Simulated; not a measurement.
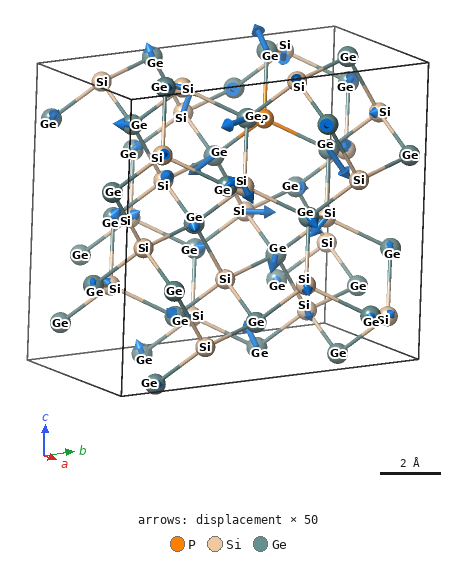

This is a relaxation of a defect cell of composition Si23Ge24P. The starting structure is drawn; blue arrows show the displacements, magnified 50 times.

The picture is a ball-and-stick view of the cell of the calculation, seen slightly off an axis.

Case: P on a Si site (b), charge +0, atoms relaxed at the host's cell.

Level of theory: DFT PBE, scalar-relativistic, plane waves, PAW. Settings: plane-wave cutoff 420 eV; k-point mesh 2 × 2 × 2; occupations gaussian; smearing width 0.02 eV; mesh shifted by (0.5, 0.5, 0.5); collinear spin; atoms relaxed in a fixed cell; force threshold 0.025 eV/Å; at most 45 steps.

Question: Describe the change and its energy.

Answer: The largest moves, 0.027 Å, are those of Ge atoms. Largest moves by element: Ge 0.027 Å, Si 0.021 Å, P 0.002 Å. The cell stays as it was. Near-neighbour distances that change, for instance: Ge–P 2.437 → 2.464 Å, Ge–P 2.419 → 2.441 Å, Ge–Si 2.437 → 2.442 Å, Ge–Si 2.419 → 2.415 Å. After 2 geometry steps the energy has fallen by 22.0 meV per cell of the calculation. Largest force component: 0.27 eV/Å at the start, 0.0084 eV/Å at the end.

Time and hardware: the PBE relaxation behind this (48 atoms in its input) took 4.2 min of wall time on 4 threads of Arm Neoverse V2, with a peak memory of 4.7 GiB. Launch command: `dft run input.yaml --threads 4 --pin off --max-ram 6144MiB --backend cpu --events-out ev --progress --plain --runs-dir out`. The machine was shared, and the program was a development build.
